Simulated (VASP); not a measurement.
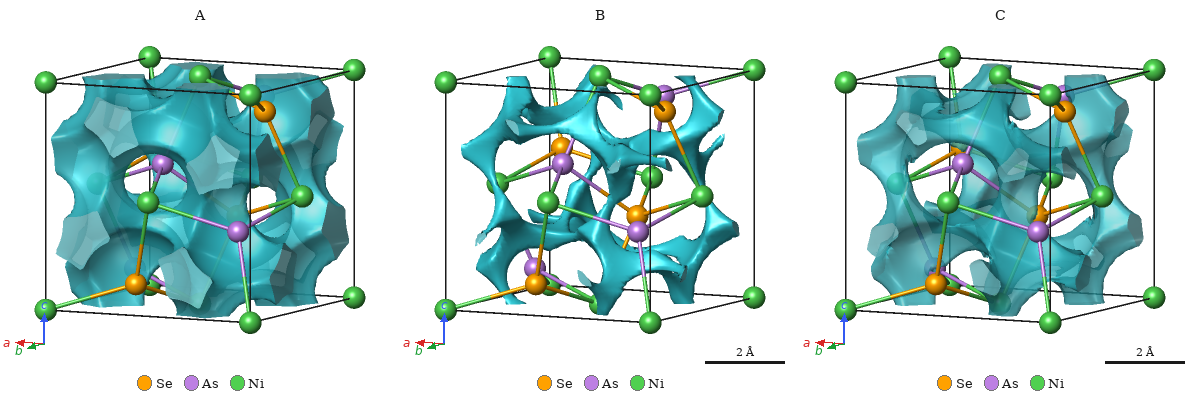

Three surfaces of the space that a probe's centre can reach in NiAsSe in space group P2_13, computed for probe radii of 0.20, 0.40, 0.55 Å, in shuffled order. Pale faces close the region where the drawn box cuts it.

The atoms' radii are covalent radii (Cordero): Se 1.20 Å, As 1.19 Å, Ni 1.24 Å.

The cell is taken from an entry of the Crystallography Open Database, as set up for an electronic-structure calculation.

```xyz
12
Lattice="5.8469 0.0000 0.0000 0.0000 5.8469 0.0000 0.0000 0.0000 5.8469" Properties=species:S:1:pos:R:3 pbc="T T T"
Se    3.6315    5.1388    0.7081
Se    5.1388    0.7081    3.6315
Se    0.7081    3.6315    5.1388
Se    2.2154    2.2154    2.2154
As    2.2171    0.7063    5.1406
As    0.7063    5.1406    2.2171
As    5.1406    2.2171    0.7063
As    3.6298    3.6298    3.6298
Ni    5.8463    2.9240    2.9229
Ni    2.9240    2.9229    5.8463
Ni    2.9229    5.8463    2.9240
Ni    0.0006    0.0006    0.0006
```

**Which panel belongs to which radius, and what does each show?**

A: 0.20 Å, a three-dimensional network, 34 % of the volume. C: 0.40 Å, a three-dimensional network, 16 % of the volume. B: 0.55 Å, a three-dimensional network, 5.2 % of the volume. The larger the probe, the smaller the space left to it.

The PBE single point behind this (12 atoms in its input) took 5.3 min of wall time on one MPI rank of Intel Xeon Platinum 8488C (Sapphire Rapids). Launch command: `mpirun -np 1 vasp_std > vasp.out`. The host was shared with other jobs.
